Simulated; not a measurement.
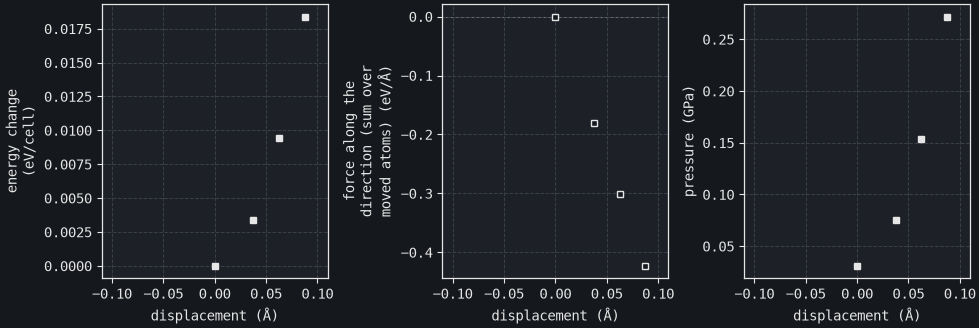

The picture above shows the energy change, force along the direction (sum over moved atoms) and pressure against displacement for TiAl, space group P4/mmm (No. 123).

The given structure:
```xyz
2
Lattice="2.8221 0.0000 0.0000 0.0000 2.8221 0.0000 0.0000 0.0000 4.0768" Properties=species:S:1:pos:R:3 pbc="T T T"
Ti    0.0000    0.0000    0.0000
Al    1.4110    1.4110    2.0384
```

How it was computed, with an electronic-structure code: all atoms of one element of a crystal moved along a line, all else fixed, by plane-wave density functional theory with PAW datasets, free energies less that of the undisturbed cell, pressure positive in compression; scalar-relativistic. Level: PBE, no spin polarisation.

- wave cutoff: 420 eV
- k mesh: 22×22×16
- occupations: Gaussian
- smearing width: 0.15 eV
- k shift: (0, 0, 0) (mesh steps)
- start: relaxed
- moved element: Al
- direction: (0.5774, 0.5774, 0.5774) (Cartesian unit vector)

The points at displacement −0.075, −0.025, 0.05 and 0.1 follow from computed ones by symmetry.

The points at displacement −0.1000 Å, −0.0750 Å, −0.0500 Å, −0.0250 Å, 0.0250 Å, 0.0500 Å, 0.0750 Å and 0.1000 Å are left out of the plot. What values does the calculation give there?

| displacement (Å) | energy change (eV/cell) | force along the direction (sum over moved atoms) (eV/Å) | pressure (GPa) |
| --- | --- | --- | --- |
| −0.1000 | 0.0241 | 0.4849 | 0.346 |
| −0.0750 | 0.0135 | 0.3615 | 0.208 |
| −0.0500 | 0.0060 | 0.2400 | 0.110 |
| −0.0250 | 0.0015 | 0.1199 | 0.051 |
| 0.0250 | 0.0015 | −0.1199 | 0.051 |
| 0.0500 | 0.0060 | −0.2400 | 0.110 |
| 0.0750 | 0.0135 | −0.3615 | 0.208 |
| 0.1000 | 0.0241 | −0.4849 | 0.346 |

Run times: 8 of the runs behind this (PBE single point; inputs of 2 atoms) took 11 to 48 s of wall time each (median 35 s), on one thread of Intel Xeon 6975P-C (Granite Rapids). Launch command: `dft run input.yaml --threads 1 --pin off --max-ram 2560MiB --backend cpu --events-out ev --progress --plain --runs-dir out`. The hosts were shared, and the program was a development build.
